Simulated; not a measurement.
## Energy of WO$_{2}$ along a shift of atoms along one path

System: WO$_{2}$ (P4₂/mnm, 6 atoms in the cell).
Method: DFT PBE, scalar-relativistic, plane waves, PAW, PAW set soft_1, no spin polarisation.

The 6 runs differ only in the geometry, by a shift of atoms along one path in a fixed cell. The shift s is measured from run 4: O3 moves along the Cartesian direction (0.71, 0.71, 0.00), and O4, O5 and O6 with it in fixed proportion. The structure derives from an entry of the Crystallography Open Database.

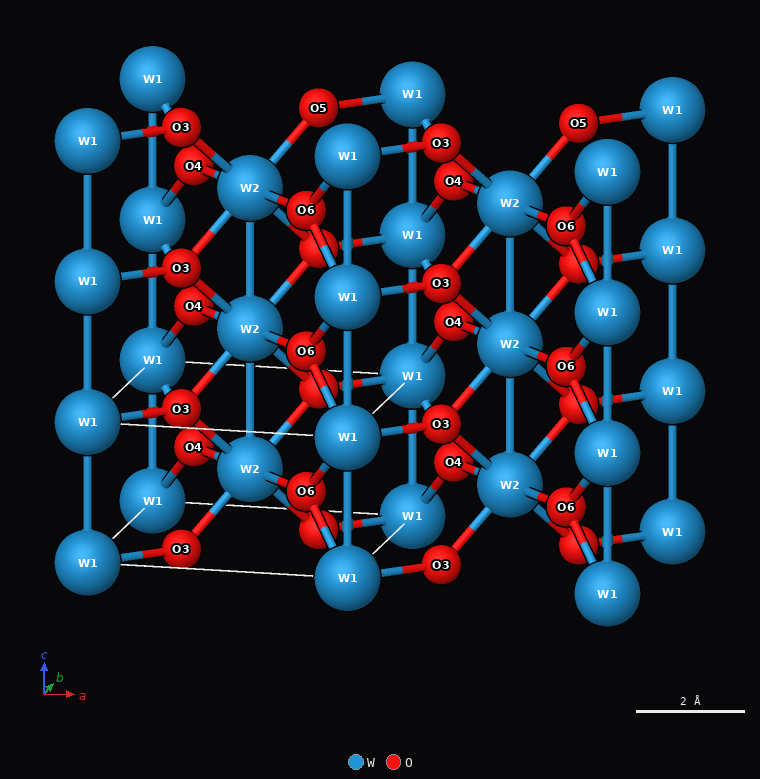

Figure 1. The structure of run 4 (ball-and-stick view of the cell of the calculation, repeated 2 × 1 × 3, seen slightly off an axis; atoms are numbered from 1 in the order of the input).

**Input of run 4**
```yaml
crystal:
  lattice:
    - [4.9976300697, 0.0, 0.0]
    - [0.0, 4.9976300697, 0.0]
    - [0.0, 0.0, 2.6996374828]
  atoms:
    - { symbol: W, position: [0.0, 0.0, 0.0] }
    - { symbol: W, position: [0.5, 0.5, 0.5] }
    - { symbol: O, position: [0.2888529089, 0.2888529089, 0.0] }
    - { symbol: O, position: [0.2111470911, 0.7888529089, 0.5] }
    - { symbol: O, position: [0.7111470911, 0.7111470911, 0.0] }
    - { symbol: O, position: [0.7888529089, 0.2111470911, 0.5] }
basis:
  ecutwfc: 520.0
kpoints:
  mp_grid: { grid: [8, 8, 14] }
hamiltonian:
  xc: pbe
  pseudopotentials: { kind: paw, paw: { folder: soft_1 } }
scf:
  occupations: { method: gaussian, width: 0.15 }
output:
  forces: true
  stress: true
  eigenvalues: true
```

Command:
```bash
dft run input.yaml --threads 4 --pin off --max-ram 8192MiB --backend cpu --events-out ev --progress --plain --runs-dir out
```

Lattice vectors (Å) and fractional positions of run 4:
```
   4.997630    0.000000    0.000000
   0.000000    4.997630    0.000000
   0.000000    0.000000    2.699637
W   0.000000  0.000000  0.000000
W   0.500000  0.500000  0.500000
O   0.288853  0.288853  0.000000
O   0.211147  0.788853  0.500000
O   0.711147  0.711147  0.000000
O   0.788853  0.211147  0.500000
```

Run 5 differs from it as follows:
```diff
-    - { symbol: O, position: [0.2888529089, 0.2888529089, 0.0] }
-    - { symbol: O, position: [0.2111470911, 0.7888529089, 0.5] }
-    - { symbol: O, position: [0.7111470911, 0.7111470911, 0.0] }
-    - { symbol: O, position: [0.7888529089, 0.2111470911, 0.5] }
+    - { symbol: O, position: [0.2972714699, 0.2972714699, 0.0] }
+    - { symbol: O, position: [0.2027285301, 0.7972714699, 0.5] }
+    - { symbol: O, position: [0.7027285301, 0.7027285301, 0.0] }
+    - { symbol: O, position: [0.7972714699, 0.2027285301, 0.5] }
```

**Results, with one run withheld**

| run | shift s of O3 (Å) | free energy per atom, from the lowest run given (meV) | pressure (GPa) | force along the path (eV/Å) |
| --- | --- | --- | --- | --- |
| 1 | −0.2380 | 279.44 | 15.15 | 22.136 |
| 2 | −0.1785 | 102.34 | 5.43 | 13.889 |
| 3 | −0.1190 | 0.59 | 0.53 | 6.736 |
| 4 | 0.0000 | 0.00 | 3.47 | −6.611 |
| 5 | 0.0595 | ? | ? | ? |
| 6 | 0.1785 | 494.46 | 35.50 | −26.872 |

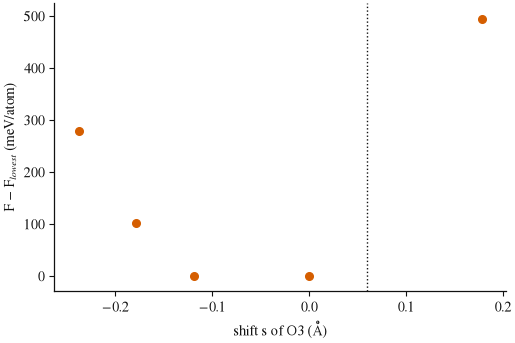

Figure 2. Free energy per atom of the runs given; the dotted line marks run 5.

What should run 5 give?

A cubic polynomial in the coordinate, fitted to the 5 runs given, misses them by at most 1.08 meV per atom. With x = s + 0.0714, it reads F = −32.917 − 219.23 x + 9683.9 x² − 1449.8 x³ (meV per atom). At run 5 it gives 101.07 meV per atom, and the run itself gives 98.51. The slope of the fit gives a force −dF/ds of −13.449 eV/Å along the path (summed over the atoms that move), and the printed forces give −13.248 eV/Å. The fit has its minimum at s = −0.0601 Å.

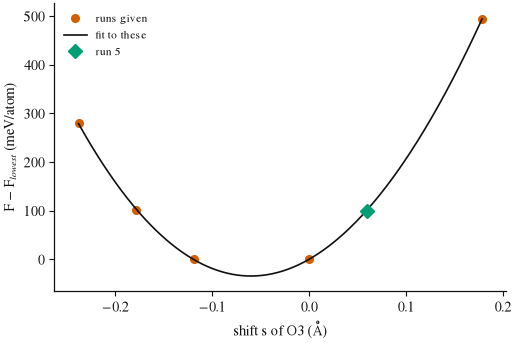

Figure 3. The fit and the withheld run.

**Output, shortened to warnings, some set-up lines, iterations and results (run 5)**
```
Basis set: ecut = 520 eV, 1799 PW (Γ), exchange–correlation on 80×80×48 points (8 copies of the dense FFT grid, shifted against one another)
Symmetry: 16 space group operations
k-points: 120 of 896
Initial density: superposition of atomic densities (chi_scale 0.1, normalization cell, long waves kept (reshape's long-wave potential 0.00 eV rms))
[...]
SCF iter   1: F=—  HF=-23043.070622 eV  |F-HF|=—  |Δ(HF+E_count)|=         —  Δρ=8.93e-2  dr2=4.96e0  ethr=3.10e-3  ⟨swp⟩=5.2  Hψ=16039  notcnv=0
SCF iter   2: F=—  HF=-23042.249963 eV  |F-HF|=—  |Δ(HF+E_count)|=   8.21e-1  Δρ=4.06e-2  dr2=1.06e0  ethr=3.10e-3  ⟨swp⟩=2.2  Hψ=6811  notcnv=0  defer=113
SCF iter   3: F=—  HF=-23042.059179 eV  |F-HF|=—  |Δ(HF+E_count)|=   1.91e-1  Δρ=1.16e-2  dr2=9.53e-2  ethr=2.05e-3  ⟨swp⟩=2.0  Hψ=6008  notcnv=0  defer=113
SCF iter   4: F=—  HF=-23042.062053 eV  |F-HF|=—  |Δ(HF+E_count)|=   2.87e-3  Δρ=2.96e-3  dr2=1.14e-2  ethr=1.83e-4  ⟨swp⟩=2.1  Hψ=6662  notcnv=0  defer=111
SCF iter   5: F=—  HF=-23042.066481 eV  |F-HF|=—  |Δ(HF+E_count)|=   4.43e-3  Δρ=7.86e-4  dr2=3.87e-4  ethr=2.20e-5  ⟨swp⟩=2.0  Hψ=5432  notcnv=0  defer=110
SCF iter   6: F=—  HF=-23042.066915 eV  |F-HF|=—  |Δ(HF+E_count)|=   4.34e-4  Δρ=1.80e-4  dr2=2.10e-5  ethr=7.44e-7  ⟨swp⟩=2.0  Hψ=5777  notcnv=0  defer=110
SCF iter   7: F=—  HF=-23042.066998 eV  |F-HF|=—  |Δ(HF+E_count)|=   8.29e-5  Δρ=4.25e-5  dr2=1.17e-6  ethr=4.04e-8  ⟨swp⟩=2.0  Hψ=5666  notcnv=0  defer=110
SCF iter   8: F=-23042.066999 eV  HF=-23042.066999 eV  |F-HF|=1.47e-8  |Δ(HF+E_count)|=   1.23e-6  Δρ=7.68e-6  dr2=2.58e-8  ethr=1.92e-10  ⟨swp⟩=9.1  Hψ=18129  notcnv=0
SCF 1 converged in 8 iterations: F = -23042.066999 eV  dr2 = 2.58e-8
SCF converged after 8 iterations
Free energy (F): -23042.066999 eV
Harris-Foulkes:  -23042.066999 eV  (|F-HF|=1.47e-8)
Internal energy: -23042.046056 eV  (E = F + TS)
E sigma→0 (E₀):  -23042.056528 eV
Entropy (-TS):   -0.020943 eV (-3.491 meV/atom)
Fermi energy:    14.355477 eV
--- Per-component energies (eV) ---
  E_band       = -359.124236
  E_kinetic    = 1519.722470
  E_local      = -3118.087792  (includes V_loc(G=0)·N_el)
  E_nonlocal   = 160.982107
  E_hartree    = 1200.659582
  E_xc         = -819.159857
  E_vxc        = -824.795343  (∫ρ·V_xc dr)
  E_paw        = -17807.262718  (= ΣΔE_a)
  E_vpaw       = -498.264568  (= ΣTr[D̂ρ^β])
  E_aug_tail   = 0.000936  (compensation charges beyond the density's cutoff)
  E_ewald      = -4178.900784
  E_smearing   = -0.020943  (= −TS)
  E_closure    = -0.000000  (closes the sum)
  Σ components = -23042.066999   (vs F -23042.066999, Δ=0.00e0)
--- Forces (eV/Å), atoms counted from 1 ---
  atom   1  W      0.00000000    -0.00000000     0.00000000
  atom   2  W      0.00000000     0.00000000     0.00000000
  atom   3  O     -2.34187616    -2.34187616     0.00000000
  atom   4  O      2.34187616    -2.34187616     0.00000000
  atom   5  O      2.34187616     2.34187616     0.00000000
  atom   6  O     -2.34187616     2.34187616     0.00000000
  max |Σ_I F_I| component: 0.00e0 eV/Å
--- Stress (GPa, compression-positive) ---
        5.521318       0.000000       0.000000
        0.000000       5.521318       0.000000
        0.000000       0.000000      20.879665
  P = ⅓ Tr σ = 10.6408 GPa (106.408 kbar)
```

Notes: Spin–orbit coupling is left out, which matters for W.

Cost: 6 timed runs behind this (PBE single point; inputs of 6 atoms) needed 9.7 to 10 s of wall time each (median 9.9 s), on 4 threads of Arm Neoverse N1. The hosts were shared, and the program was a development build.
